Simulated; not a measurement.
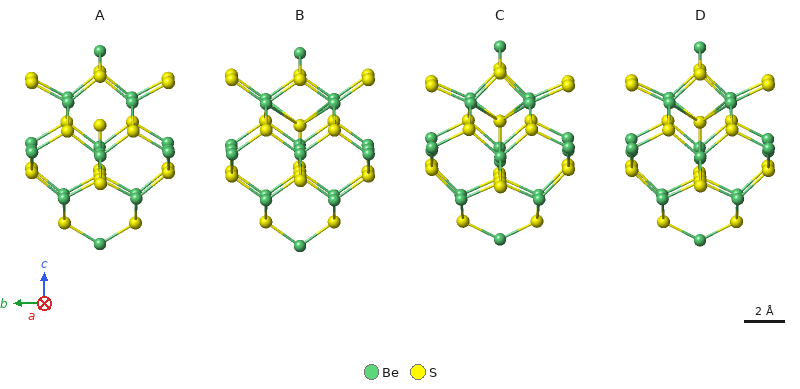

4 geometries from one relaxation of a defect cell of composition Be8S7 (cell charge +2) (started half-way along a vacancy jump, in the symmetry of that start), in shuffled order. The picture is a ball-and-stick view of the atoms within 5.8 Å of the atom that moves most (axes of the conventional cell (2 times the calculation's cell)), seen from a free direction. Lengths and directions refer to the drawn axes.

Theory: DFT PBE, scalar-relativistic, plane waves, PAW. Set-up: plane-wave cutoff 420 eV; k-point mesh 4 × 4 × 4; occupations gaussian; smearing width 0.05 eV; no spin polarisation; atoms relaxed in a fixed cell; force threshold 0.02 eV/Å; at most 60 steps.

Order the frames from highest to lowest energy.

B, A, D, C. They are steps 0, 1, 3, 6, at +13.042 eV per cell of the calculation, +4.379 eV per cell of the calculation, +0.236 eV per cell of the calculation relative to the last. A Be atom moves most: 0.59 Å along −c. By element the largest moves are Be 0.59 Å, S 0.35 Å. The lattice vectors keep their values. Some distances before and after: Be–S 1.219 → 2.028 Å, Be–S 2.726 → 2.519 Å, Be–S 2.111 → 1.921 Å, Be–S 2.111 → 2.158 Å. Bond angles that change, for instance: Be–S–Be 109.5° → 131.5°, Be–S–Be 109.5° → 88.4°, S–Be–S 109.5° → 127.9°. The energy falls by 13.042 eV per cell of the calculation in 6 geometry steps. The largest force component goes from 52 to 0.011 eV/Å. The run took 38 s on 4 threads of Arm Neoverse V1, on a shared host, peak memory 0.61 GiB.

Limits of the set-up: the periodic images lie only 6.9 Å apart, so the values are limited by the cell's size; the cell is charged, on a uniform background, and energies carry no finite-size correction.
